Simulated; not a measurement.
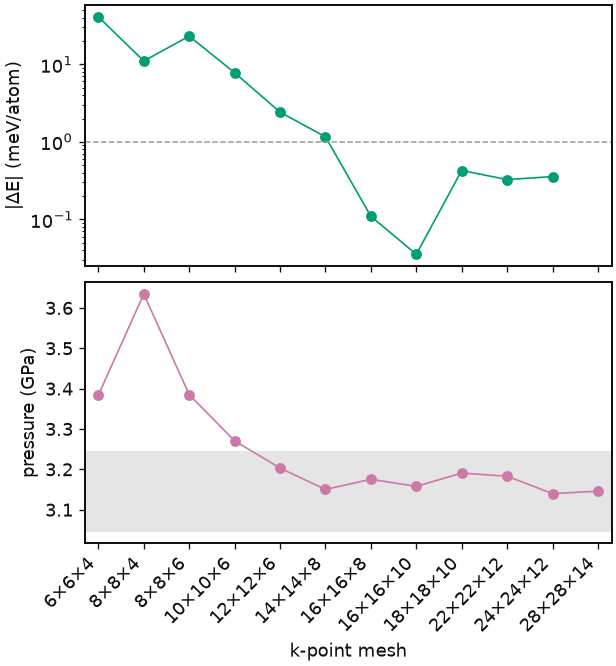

Convergence test: the k-point mesh is varied and all else is held.
- system: Au (Cmcm, 2 atoms in the cell)
- method: DFT PBE, scalar-relativistic, plane waves, PAW; cutoff 420 eV, Gaussian smearing of 0.1 eV
ΔE is the free energy less its value at the densest setting, 28×28×14.
Dashed lines or grey bands mark the tolerance: 1 meV/atom and 0.1 GPa.

### From which setting is the free energy converged to 1 meV/atom?

The free energy is within 1 meV/atom of the densest setting's value from 16×16×8 on. It is off by 41 meV/atom at 6×6×4, 7.8 meV/atom at 10×10×6 and 1.2 meV/atom at 14×14×8 (always above it). The system is metallic at this level.

### And the pressure, to 0.1 GPa?

The pressure is within 0.1 GPa of the densest setting's value from 12×12×6 on. It is 3.38 GPa at 6×6×4, 3.63 GPa at 8×8×4, 3.38 GPa at 8×8×6, 3.27 GPa at 10×10×6 and 3.15 GPa at 28×28×14.

Cost: 12 timed runs behind this (PBE single point; inputs of 2 atoms) needed 1 to 30 s of wall time each (median 8.4 s), on 1 to 2 threads of Intel Xeon Platinum 8259CL (Skylake/Cascade Lake), where recorded. Some hosts were shared with other jobs. The program was a development build.
